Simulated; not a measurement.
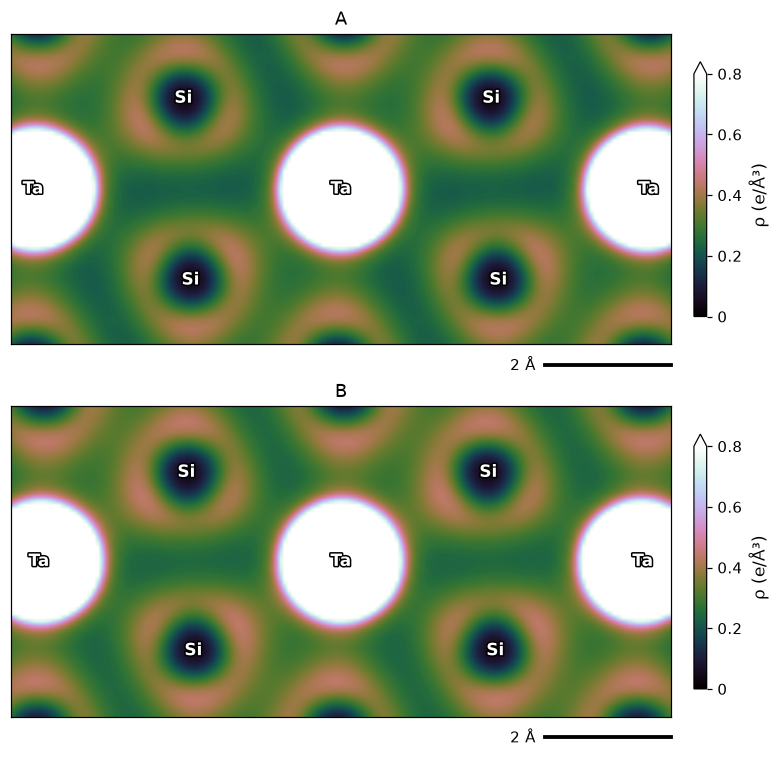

TaSi$_{2}$. The valence charge density (pseudo) of two cells that differ in size, on the (001) plane of each (indices in the axes of the calculation cell), at one length scale and on one colour scale; one has 14.5 and the other 15.3 Å³ an atom.

Method: Kohn-Sham DFT of a periodic cell, PBEsol, built-in PAW.

### Which is the denser cell? Describe the effect of the change.

Panel B is the smaller cell, by 6 % in volume. From the larger cell to the smaller, one Ta–Si contact goes from 2.78 to 2.73 Å, and the density at its midpoint from 0.31 to 0.34 e/Å³; the pressure goes from −12 to −2.2 GPa.

Of two timed runs behind this (inputs of 9 atoms), the shorter needed 1.4 s of wall time and the longer 5.6 s, on 4 threads of AMD EPYC 9R45 (Zen 5). The hosts were shared, and the program was a development build.
